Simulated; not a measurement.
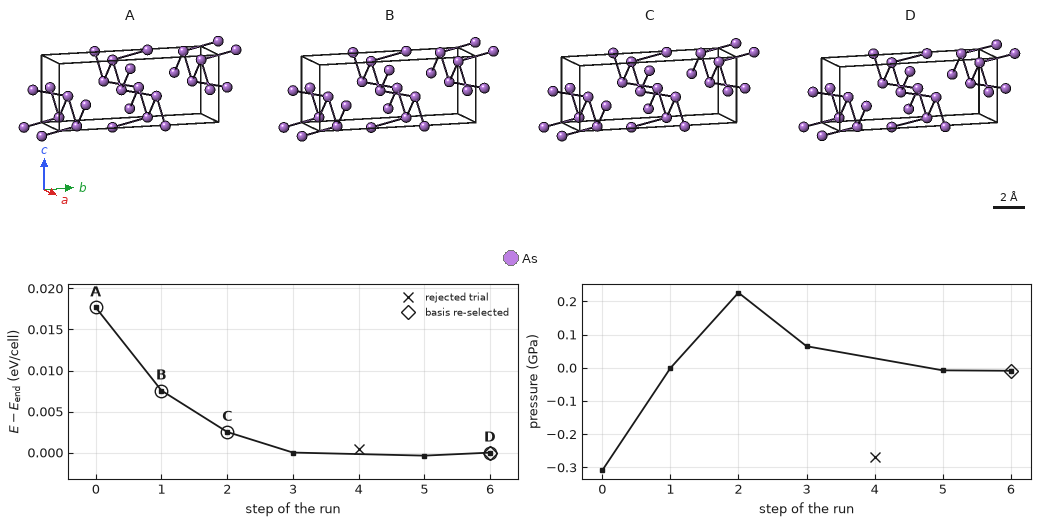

Frames of a relaxation of a crystal of As (set up in Cmce), marked on the history of the run. A ball-and-stick model of the conventional cell (2 times the calculation's cell), seen slightly off an axis. Lengths and directions refer to the drawn axes.

These are results of DFT PBEsol, scalar-relativistic, plane waves, PAW, not measurements. Settings: plane-wave cutoff 420 eV; k-point mesh 10 × 10 × 8; occupations gaussian; smearing width 0.01 eV; no spin polarisation; cell and atoms relaxed; force threshold 0.005 eV/Å; at most 80 steps.

### Describe the path.

Over 4 accepted moves (6 points after the start) the energy falls by 17.7 meV per cell of the calculation. Largest force component: 0.11 eV/Å at the start, 0.002 eV/Å at the end. The pressure goes from −0.31 to −0.01 GPa. The line search rejected the trial step at point 4 of the run, counted from 0. The SCF was repeated once at an unchanged geometry on a basis and grid sized afresh for the cell, which shifted the energy by 0.4 meV per cell of the calculation at most. The largest moves relative to the cell, 0.030 Å, are those of As atoms. The drawn cell changes as follows: a 3.650 → 3.731 Å (+2.2 %), b 11.000 → 10.880 Å (−1.1 %), c 4.470 → 4.277 Å (−4.3 %); the volume changes by −3.3 %. Near-neighbour distances that change, for instance: As–As 2.493 → 2.501 Å. Bond angles that change, for instance: As–As–As 94.1° → 96.5°. The space group stays Cmce (No. 64). Energy changes below include the shifts from bases selected anew. From step 0 to 1: As atoms move most (0.03 Å), volume −1.9 %, energy −10.1 meV per cell of the calculation. From step 1 to 2: volume −0.9 %, energy −5.0 meV per cell of the calculation. From step 2 to 6: As atoms move most (0.02 Å), volume −0.5 %, energy −2.5 meV per cell of the calculation.

| step | E − E(0), meV/atom | largest force component, eV/Å | pressure, GPa | volume, Å³/atom | note |
| --- | --- | --- | --- | --- | --- |
| 0 | 0.00 | 0.1109 | -0.31 | 22.434 |  |
| 1 | -2.53 | 0.1177 | 0.00 | 22.004 |  |
| 2 | -3.79 | 0.0776 | 0.23 | 21.813 |  |
| 3 | -4.42 | 0.0408 | 0.07 | 21.751 |  |
| 4 | -4.31 | 0.0648 | -0.27 | 21.694 | rejected |
| 5 | -4.51 | 0.0020 | -0.01 | 21.697 |  |
| 6 | -4.42 | 0.0020 | -0.01 | 21.697 | same geometry, new basis |

Run time: a run of the PBEsol cell relaxation behind this (4 atoms in its input) took 97 s of wall time on one thread of Intel Xeon 6975P-C (Granite Rapids), with a peak memory of 0.69 GiB. The command was `dft run input.yaml --threads 1 --pin off --max-ram 2560MiB --backend cpu --events-out ev --progress --plain --runs-dir out`. The host was shared, and the program was a development build.
